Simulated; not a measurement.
```
CELL_PARAMETERS angstrom
5.64464 0.00000 0.00000
0.00000 5.64464 0.00000
0.00000 0.00000 8.72831
ATOMIC_POSITIONS crystal
Si 0.00000 0.00000 0.00000
Si 0.50000 0.50000 0.50000
Si 0.00000 0.50000 0.25000
Si 0.50000 0.00000 0.75000
S 0.21404 0.25000 0.12500
S 0.71404 0.75000 0.62500
S 0.75000 0.28596 0.37500
S 0.25000 0.78596 0.87500
S 0.28596 0.25000 0.62500
S 0.78596 0.75000 0.12500
S 0.25000 0.71404 0.37500
S 0.75000 0.21404 0.87500
```

Space group I-42d.

Computed with DFT PBE, scalar-relativistic, plane waves, PAW.

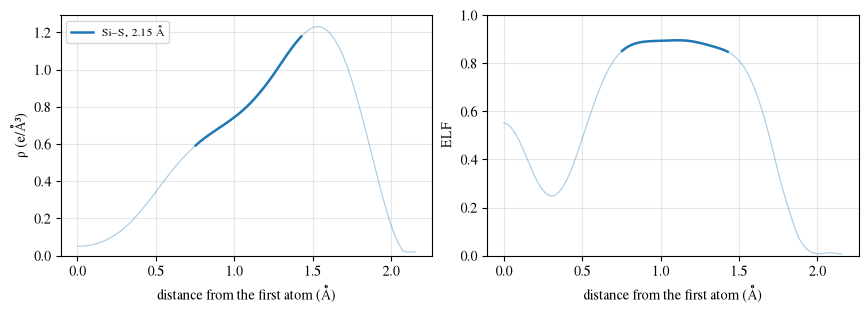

SiS$_{2}$. Valence electron density and ELF along straight lines between neighbouring atoms. Thin, pale parts lie inside the atomic spheres.

The density is the valence pseudo-density of a PAW calculation; it isn't the true density close to the nuclei.

Question: What kind of bonding do the profiles show?

Answer: Si–S (2.15 Å): ρ is about 0.8 e/Å³ halfway; the ELF peaks at about 0.90 between the atoms, as expected for a shared electron pair.

Time and hardware: a run of the PBE cell relaxation behind this (6 atoms in its input) took 24 s of wall time on 2 threads of Intel Xeon Platinum 8488C (Sapphire Rapids), with a peak memory of 0.52 GiB. The host was shared, so the time is rough. The program was a development build.
